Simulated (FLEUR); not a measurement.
# A series of single points on TaF3

System: TaF3 (4 atoms in the cell).
Method: Kohn-Sham DFT of a periodic cell, PBE, all-electron, no spin polarisation (FLEUR MaX-R8.1 (later development tree)).

The 5 runs differ only in the geometry, by an even scaling of the cell at fixed fractional positions. The structure derives from an entry of the Crystallography Open Database.

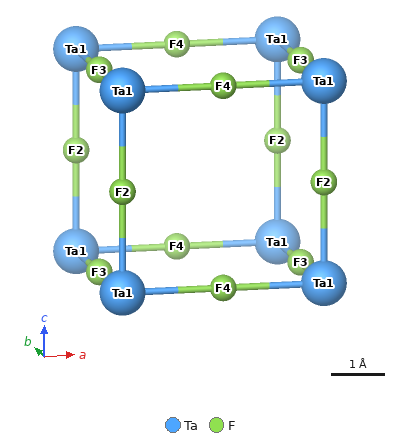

Figure 1. The structure of run 3 (ball-and-stick view of the cell of the calculation, seen slightly off an axis; atoms are numbered from 1 in the order of the input). An atom can appear more than once, as a periodic image.

## Input of run 3
```
<?xml version="1.0" encoding="UTF-8" standalone="no"?>
<fleurInput fleurInputVersion="0.39">
   <comment>
      TaF3                                                                                                
   </comment>
   <calculationSetup>
      <cutoffs Kmax="5.67" Gmax="17.6" GmaxXC="17.6" numbands="0"/>
      <scfLoop itmax="60" minDistance="0.00001" maxIterBroyd="15" imix="Anderson" alpha="0.05" precondParam="0.0" spinf="2.0" sdNocoIR="T"/>
      <coreElectrons ctail="T" frcor="F" kcrel="0" coretail_lmax="0"/>
      <xcFunctional name="pbe" relativisticCorrections="F"/>
      <magnetism jspins="1"/>
      <soc l_soc="F" theta="0.0" phi="0.0" spav="F"/>
      <expertModes spex="0" secvar="F"/>
      <geometryOptimization l_f="F" forcealpha="1.0" forcemix="BFGS" epsdisp="0.00001" epsforce="0.00001"/>
      <ldaU l_linMix="F" mixParam="0.05" spinf="1.0"/>
   </calculationSetup>
   <cell>
      <bzIntegration valenceElectrons="48.0" mode="hist" fermiSmearingEnergy="0.00183747">
         <kPointListSelection listName="default-1"/>
         <!-- k-points included here -->
         <xi:include xmlns:xi="http://www.w3.org/2001/XInclude" href="kpts.xml"> </xi:include>
      </bzIntegration>
      <!-- symmetry operations included here -->
      <xi:include xmlns:xi="http://www.w3.org/2001/XInclude" href="sym.xml"> </xi:include>
      <bulkLattice scale="1.0000000000">
         <bravaisMatrix>
            <row-1>    7.3721995572895196     0.0000000000000000     0.0000000000000000</row-1>
            <row-2>    0.0000000000000000     7.3721995572895196     0.0000000000000000</row-2>
            <row-3>    0.0000000000000000     0.0000000000000000     7.3721995572895196</row-3>
         </bravaisMatrix>
      </bulkLattice>
   </cell>
   <atomSpecies>
      <species name="Tantalum (Ta)" element="Ta" atomicNumber="73">
         <mtSphere radius="2.04" gridPoints="697" logIncrement="0.019"/>
         <atomicCutoffs lmax="8" lnonsphr="8"/>
         <electronConfig flipSpins="F">
            <coreConfig>(1s1/2) (2s1/2) (2p1/2) (2p3/2) (3s1/2) (3p1/2) (3p3/2) (4s1/2) (3d3/2) (3d5/2) (4p1/2) (4p3/2) (4d3/2) (4d5/2)</coreConfig>
            <valenceConfig>(5s1/2) (5p1/2) (5p3/2) (6s1/2) (4f5/2) (4f7/2) (5d3/2) (5d5/2)</valenceConfig>
            <stateOccupation state="(5d3/2)" spinUp="0.600000" spinDown="0.600000"/>
            <stateOccupation state="(5d5/2)" spinUp="0.900000" spinDown="0.900000"/>
         </electronConfig>
         <energyParameters s="6" p="6" d="5" f="4"/>
         <lo type="SCLO" l="0" n="5" eDeriv="0"/>
         <lo type="SCLO" l="1" n="5" eDeriv="0"/>
         <lo type="SCLO" l="2" n="5" eDeriv="2"/>
         <lo type="SCLO" l="3" n="4" eDeriv="2"/>
      </species>
      <species name="Fluorine (F)" element="F" atomicNumber="9">
         <mtSphere radius="1.27" gridPoints="433" logIncrement="0.024"/>
         <atomicCutoffs lmax="8" lnonsphr="8"/>
         <electronConfig flipSpins="F">
            <coreConfig>(1s1/2)</coreConfig>
            <valenceConfig>(2s1/2) (2p1/2) (2p3/2)</valenceConfig>
            <stateOccupation state="(2p1/2)" spinUp="0.833333" spinDown="0.833333"/>
            <stateOccupation state="(2p3/2)" spinUp="1.666667" spinDown="1.666667"/>
         </electronConfig>
         <energyParameters s="2" p="2" d="3" f="4"/>
         <lo type="SCLO" l="0" n="2" eDeriv="2"/>
         <lo type="SCLO" l="1" n="2" eDeriv="2"/>
         <lo type="SCLO" l="2" n="3" eDeriv="2"/>
      </species>
   </atomSpecies>
   <atomGroups>
      <atomGroup species="Tantalum (Ta)">
         <relPos label="                   1">.0000000000 .0000000000 .0000000000</relPos>
         <force calculate="T" relaxXYZ="TTT"/>
      </atomGroup>
      <atomGroup species="Fluorine (F)">
         <relPos label="                   2">.0000000000 .0000000000 1.000/2.000</relPos>
         <relPos label="                   3">.0000000000 1.000/2.000 .0000000000</relPos>
         <relPos label="                   4">1.000/2.000 .0000000000 .0000000000</relPos>
         <force calculate="T" relaxXYZ="TTT"/>
      </atomGroup>
   </atomGroups>
   <output dos="F" band="F" slice="F">
      <checks vchk="F" cdinf="F"/>
      <bandDOS minEnergy="-.5*Htr" maxEnergy="0.5*Htr" sigma="0.015" storeEVData="T"/>
      <vacuumDOS vacdos="F" integ="F" star="F" nstars="0" locx1="0.0" locy1="0.0" locx2="0.0" locy2="0.0" nstm="0" tworkf="0.0"/>
      <unfoldingBand unfoldBand="F" supercellX="1" supercellY="1" supercellZ="1"/>
      <plotting iplot="0" polar="F">
         <plot TwoD="T" vec1="  1.0  0.0  0.0" vec2="  0.0  1.0  0.0" vec3="  0.0  0.0  1.0" zero="  0.0  0.0  0.0" file="plot"/>
      </plotting>
      <chargeDensitySlicing numkpt="0" minEigenval="0.0" maxEigenval="0.0" nnne="0" pallst="F"/>
      <specialOutput eonly="F"/>
      <moessbauerParams electricFieldGradient="T" isomerShift="T" coreHyperfine="T" valenceHyperfine="T"/>
      <magneticCircularDichroism mcd="F" energyLo="-10.0" energyUp="0.0"/>
   </output>
  <!-- We include the file relax.xml here to enable relaxations (see documentation) -->
  <xi:include xmlns:xi="http://www.w3.org/2001/XInclude" href="relax.xml"> <xi:fallback/> </xi:include>
</fleurInput>
```

Command:
```bash
inpgen -f crystal.txt -profile fastHighL; fleur_MPI
```

Run 4 has the same physical settings and fractional positions; its lattice vectors (Å) are:
```
   3.952537    0.000000    0.000000
   0.000000    3.952537    0.000000
   0.000000    0.000000    3.952537
```

## Results, with one run withheld

| run | volume per atom (Å³) | free energy per atom, from the lowest run given (meV) |
| --- | --- | --- |
| 1 | 13.953 | 293.00 |
| 2 | 14.250 | 223.27 |
| 3 | 14.843 | 111.48 |
| 4 | 15.437 | ? |
| 5 | 15.734 | 0.00 |

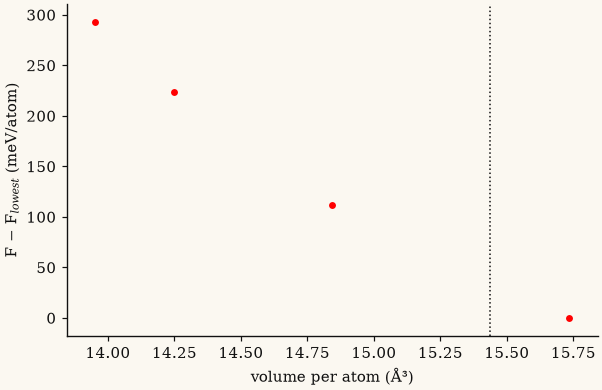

Figure 2. Free energy per atom of the runs given; the dotted line marks run 4.

Fit the runs given and predict run 4.

A quadratic polynomial in V^(−2/3) (the Birch–Murnaghan form), fitted to the 4 runs given, misses them by at most 0.07 meV per atom. With x = V^(−2/3) − 0.16688 Å⁻², it reads F = 140.84 + 23300 x + 6.3231e+05 x² (meV per atom). At run 4 it gives 30.46 meV per atom, and the run itself gives 30.36. The fit has no minimum inside this range.

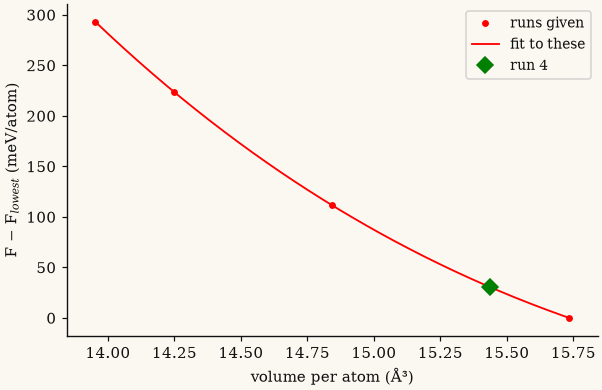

Figure 3. The fit and the withheld run.

## Output (run 4)
```
Welcome to FLEUR        (www.flapw.de)
      MaX-Release 8.1          (www.max-centre.eu)

 ========== k-point set info ==========
 Selected k-point list: default-1
 k-point list type: mesh
 7 x 7 x 7
 Number of k points: 20

 ------------Calculation Setup---------------------------
 Number of MPI-tasks      :            1
 Number of PE/node        :            1
 Number of OMP-threads    :            1
 Most efficient MPI parallelization for:
           1           2           4           5          10          20
 Additional eigenvalue parallelization possible
 Number of basis functions:         1421
 Approximate size of matrices (H+S) per k-point:         0.030 GB
 --------------------------------------------------------

 Iteration:     1   Distance:      15.98270398 me/bohr^3

 Iteration:     2   Distance:      13.81878308 me/bohr^3

 Iteration:     3   Distance:       5.18283382 me/bohr^3

 Iteration:     4   Distance:       4.23574712 me/bohr^3

 Iteration:     5   Distance:       1.92862186 me/bohr^3

 Iteration:     6   Distance:       0.33503483 me/bohr^3

 Iteration:     7   Distance:       0.27530512 me/bohr^3

 Iteration:     8   Distance:       0.14955354 me/bohr^3

 Iteration:     9   Distance:       0.03048594 me/bohr^3

 Iteration:    10   Distance:       0.00882263 me/bohr^3

 Iteration:    11   Distance:       0.00150956 me/bohr^3

 Iteration:    12   Distance:       0.00087236 me/bohr^3

 Iteration:    13   Distance:       0.00017299 me/bohr^3

 Iteration:    14   Distance:       0.00015424 me/bohr^3

 Iteration:    15   Distance:       0.00001913 me/bohr^3

 Iteration:    16   Distance:       0.00001670 me/bohr^3

 Iteration:    17   Distance:       0.00000916 me/bohr^3

 ********************************************************************
 Run finished successfully
 Stop message:
   all done
 ********************************************************************
```

Notes: Spin–orbit coupling is left out, which matters for Ta.

Run times: 5 timed runs behind this (PBE equation of state; inputs of 4 atoms) took 5.5 to 6.6 min of wall time each (median 6 min), on one thread of Arm Neoverse V2. The hosts were shared with other jobs.
